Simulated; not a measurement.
Consider SnAu₅.

Input file:

```
crystal:
  lattice:
    - [2.546, 1.4699337854, 4.7776666667]
    - [-2.546, 1.4699337854, 4.7776666667]
    - [0.0, -2.9398675707, 4.7776666667]
  atoms:
    - { symbol: Au, position: [0.178666, 0.832714, 0.491166] }
    - { symbol: Au, position: [0.813749, 0.503597, 0.173935] }
    - { symbol: Au, position: [0.483905, 0.182843, 0.828271] }
    - { symbol: Au, position: [0.316992, 0.339123, 0.32997] }
    - { symbol: Au, position: [0.663523, 0.680942, 0.671595] }
    - { symbol: Sn, position: [0.005752, 0.006953, -0.007592] }
hamiltonian:
  xc: pbe
  pseudopotentials: { kind: paw }
kpoints:
  mp_grid: { grid: [6, 6, 6] }
scf:
  occupations: { method: fermi_dirac, width: 0.05 }
output:
  forces: true
  stress: true
  eigenvalues: true
  write_density: true
  write_potential: true
  elf: true
  volumetric_format: npy
```

Command:

```sh
dft run input.yaml --threads 2 --pin off --max-ram 5120MiB --backend cpu --events-out ev --progress --plain --runs-dir out
```

Below, planes, directions and counts refer to the conventional cell (a = 5.09 Å, b = 5.09 Å, c = 5.61 Å, α = 63.01°, β = 63.01°, γ = 60.00°).

Space group P1; changed on purpose from its base cell (atoms moved at random by about 0.05 A); not relaxed (largest force 0.5 eV/Å); computed pressure about 8 GPa in this cell.

All numbers below come from Kohn-Sham DFT of a periodic cell, PBE, built-in PAW.

### Predict the valence pseudo-density and electron localisation function between the atoms.

Sn–Au (2.86 Å): the density is about 0.29 e/Å³ at the midpoint; the ELF is about 0.30 at the midpoint; no shared electron pair shows on this line.

### Metal or insulator at this level of theory?

It has no gap at the Fermi level at this level of theory.

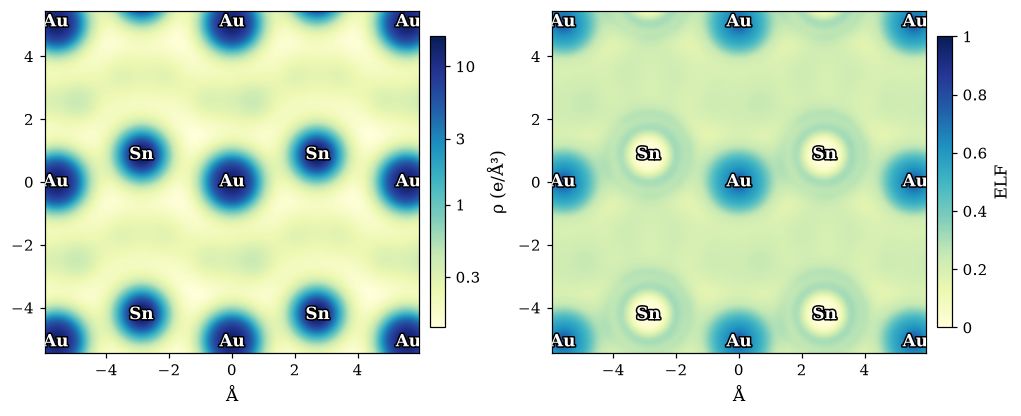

Computed valence pseudo-density and electron localisation function on the (110) plane of the conventional cell, in this order. 

Core electrons are frozen (PAW), and the valence fields are smoothed inside the atomic spheres.

Cost: the PBE single point behind this (6 atoms in its input) took 54 s of wall time on 2 threads of Arm Neoverse V1, with a peak memory of 0.76 GiB. The host was shared with other jobs. The program was a development build.
